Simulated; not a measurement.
Band-structure calculation, with input and output: MoTe$_{2}$ (part 1 of 2)

System: MoTe$_{2}$ (P2₁/m, 12 atoms in the cell).
Method: DFT with r2SCAN, PAW plane waves, no spin polarisation.

The structure derives from an entry of the Crystallography Open Database. Figures and captions count atoms from 1; the log counts them from 0 in places.

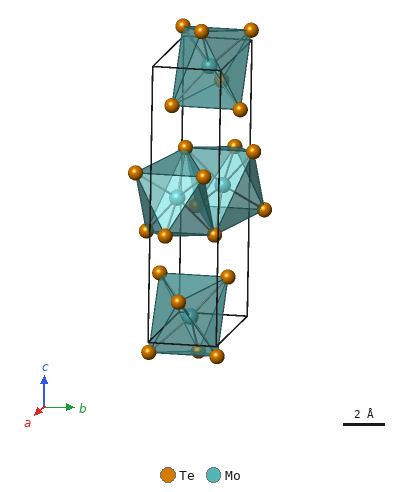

*The structure (polyhedral view of the cell of the calculation, seen slightly off an axis; polyhedra are completed across the faces of the cell).*

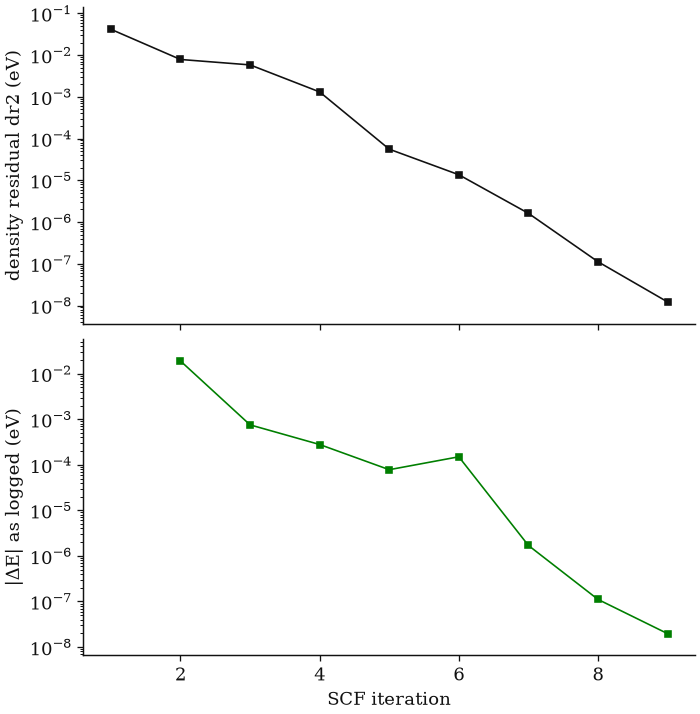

*Convergence of the self-consistent field: density residual dr2 and size of the energy change against the SCF iteration.*

The residual falls at every step.

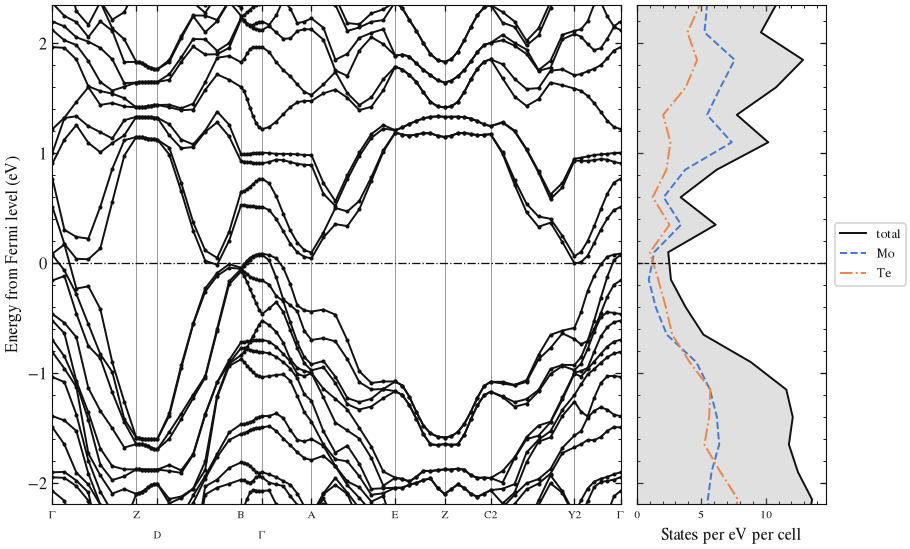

*Band structure along Γ–Z–D–B–Γ–A–E–Z–C2–Y2–Γ and density of states (projected on Löwdin-orthogonalised atomic shells), with energies from the Fermi level.*

Bands cross the Fermi level: a metal at this level of theory.

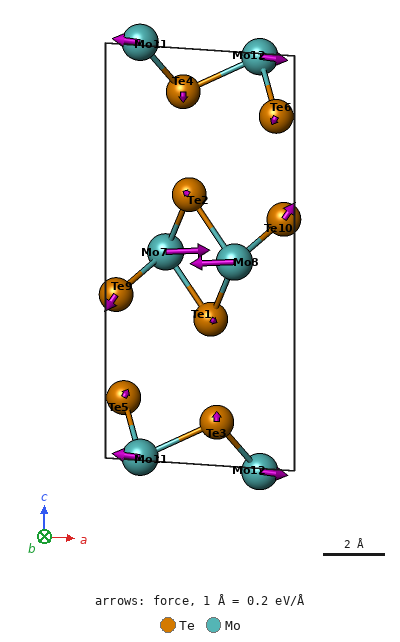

*Forces on the atoms as pink arrows (ball-and-stick view of the cell of the calculation, along the b axis; atoms are numbered from 1 in the order of the input).*

The largest act on Mo7, Mo8 (0.30 eV/Å); Mo11, Mo12 (0.19 eV/Å); Te9, Te10 (0.14 eV/Å). The geometry is not a stationary point of this energy.

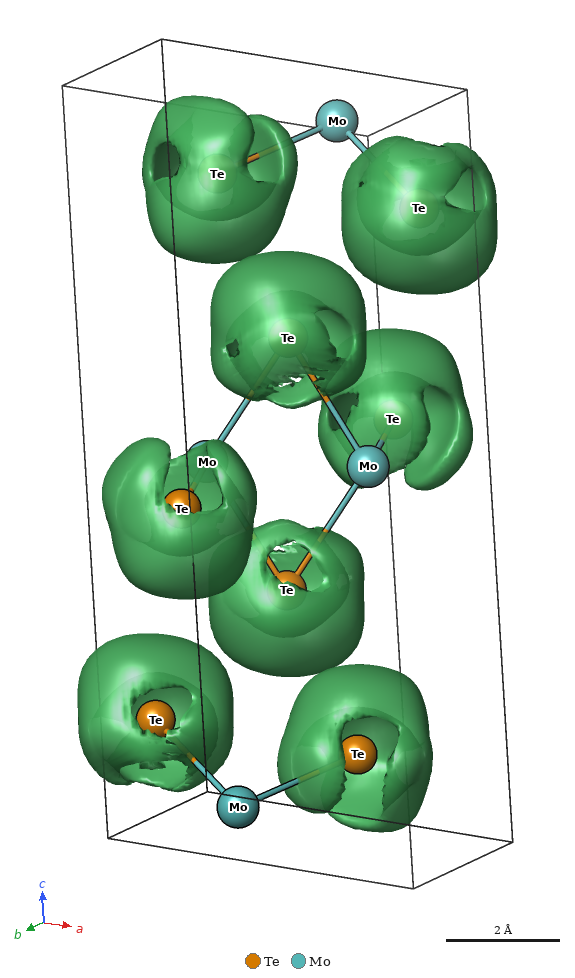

*Isosurface of the ELF at 0.55 (green), seen at an oblique angle. Core shells and regions of very low density are left out. Sticks mark near contacts. The outline is the cell set on symmetry axes.*

Profiles from the grid: Te–Mo (2.69 Å): the ELF is about 0.50 at the midpoint. Te–Mo (2.78 Å): the ELF is about 0.55 at the midpoint. In a PAW calculation such maps are meaningful between the atoms, not at the nuclei.

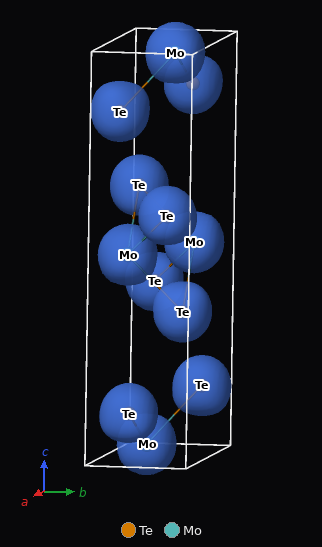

*Isosurface of the valence charge density (pseudo) at 0.6 e/Å³ (blue), seen slightly off an axis. Sticks mark near contacts. The outline is the cell set on symmetry axes.*

At this value the density breaks into separate islands; it holds about 70 % of the electrons treated as valence (semicore included). It is pinched off along the Te–Mo (2.69 Å) and Te–Mo (2.78 Å) contacts. On the grid the lowest density along these lines, outside the cores, is 0.46 e/Å³ (Te–Mo, 2.69 Å) and 0.4 e/Å³ (Te–Mo, 2.78 Å).

The input that produced these results follows, with the program's output.

Input file
```yaml
crystal:
  lattice:
    - [6.305087, 0.0, 0.0]
    - [0.0, 3.455347, 0.0]
    - [-0.943064, 0.0, 13.773198]
  atoms:
    - { symbol: Te, position: [0.5568, 0.75, 0.3516] }
    - { symbol: Te, position: [0.4432, 0.25, 0.6484] }
    - { symbol: Te, position: [0.5888, 0.25, 0.1045] }
    - { symbol: Te, position: [0.4112, 0.75, 0.8955] }
    - { symbol: Te, position: [0.097, 0.75, 0.1486] }
    - { symbol: Te, position: [0.903, 0.25, 0.8514] }
    - { symbol: Mo, position: [0.3181, 0.75, 0.5066] }
    - { symbol: Mo, position: [0.6819, 0.25, 0.4934] }
    - { symbol: Te, position: [0.0563, 0.25, 0.3955] }
    - { symbol: Te, position: [0.9437, 0.75, 0.6045] }
    - { symbol: Mo, position: [0.1833, 0.25, 0.0074] }
    - { symbol: Mo, position: [0.8167, 0.75, 0.9926] }
  symmetry: { tolerance: 0.0003 }
kpoints:
  mp_grid: { grid: [4, 8, 2], shift: [0, 0, 0] }
  band_path:
    path:
      - [0.0, 0.0, 0.0]
      - [0.0, 0.5, 0.0]
      - [0.0, 0.5, 0.5]
      - [0.0, 0.0, 0.5]
      - [0.0, 0.0, 0.0]
      - [-0.5, 0.0, 0.5]
      - [-0.5, 0.5, 0.5]
      - [0.0, 0.5, 0.0]
      - [-0.5, 0.5, 0.0]
      - [-0.5, 0.0, 0.0]
      - [0.0, 0.0, 0.0]
    npoints: 7
magnetization:
  spin_polarized: false
scf:
  occupations: { method: cold, width: 0.0186 }
  lower_state_search: "off"
  max_iter: 200
hamiltonian:
  pseudopotentials: { kind: paw }
  xc: r2scan
basis:
  ecutwfc: 500
  fft_grid_basis: typed
output:
  forces: true
  stress: true
  eigenvalues: true
  populations: true
  elf: true
  write_potential: true
  volumetric_format: npy
  dos:
    e_range: [-12, 8]
    de: 0.05
    projected: { site_lists: { Mo: [Mo], Te: [Te] } }
  write_density: true
checkpoint:
  read: saved_state
```

Run as:
```bash
dft run input.yaml --threads 1 --pin off --max-ram 2560MiB --backend cpu --events-out ev --progress --plain --runs-dir out
```

What the program printed
```
Engine: dft, aarch64-unknown-linux-gnu
Pseudopotentials: kind: paw
Pseudopotential: Te, paw, valence charge 16, recommended cutoff 500 eV (meta_gga), Te.paw
Pseudopotential: Mo, paw, valence charge 14, recommended cutoff 500 eV (meta_gga), Mo.paw
Functional definition: r2SCAN
  parameter k0 = 0.174
  parameter k1 = 0.065
  parameter a1 = 4.9479
  exchange = r2scan_x(k0 = k0, k1 = k1, a1 = a1)
  correlation = r2scan_c
Crystal: 12 atoms, lattice volume = 300.067 Å³
Basis set: ecut = 500 eV, 7577 PW (Γ), exchange–correlation on 192×108×432 points (64 copies of the dense FFT grid, shifted against one another)
Bands: 111, of which v1, the nominal top of the filled ones, is band 92 counted from 1 (91 counted from 0)
Symmetry: 4 space group operations
Space group: P21/m (ITA 11), of the structure as read, at distance tolerance 2.0e-3 Å
k-points: 30 of 64
Non-local potential: Te, projectors of the file, l = 0: 2, l = 1: 2, l = 2: 2, l = 3: 2
Non-local potential: Mo, projectors of the file, l = 0: 3, l = 1: 2, l = 2: 2, l = 3: 1
PAW form: soft (Blöchl's): semilocal exchange-correlation on the pseudo side does not see the compensation charge
PAW frozen core: Te, regenerated for the run's functional (the file was generated under x = pbe(κ = 0.804, μ = 0.2195149727645171), c = pbe(β = 0.06672455060314922))
PAW frozen core: Mo, regenerated for the run's functional (the file was generated under x = pbe(κ = 0.804, μ = 0.2195149727645171), c = pbe(β = 0.06672455060314922))
PAW one-centre angular grid: Te, 590 points (default); XC on 160 Gauss nodes
PAW one-centre angular grid: Mo, 590 points (default); XC on 160 Gauss nodes
Initial density: read from a saved state, or passed on in memory by an earlier SCF of this step, an earlier step, the calling program or the single point that the run made first
Initial wavefunctions: pseudopotential atomic-orbital guess
Functional: x = r2scan, c = r2scan; τ floored in thin density (d = 2e-4 eV/Å³)
iter 1 solved again at ethr=2.16e-5 eV; its pass at ethr=3.10e-3 eV (dr2=3.97e-2 eV) is discarded
```

Run time: the run behind this (12 atoms in its input) took 4.3 min of wall time on one thread of Arm Neoverse V2, with a peak memory of 1.8 GiB. The host was shared, so the time is rough. The program was a development build.
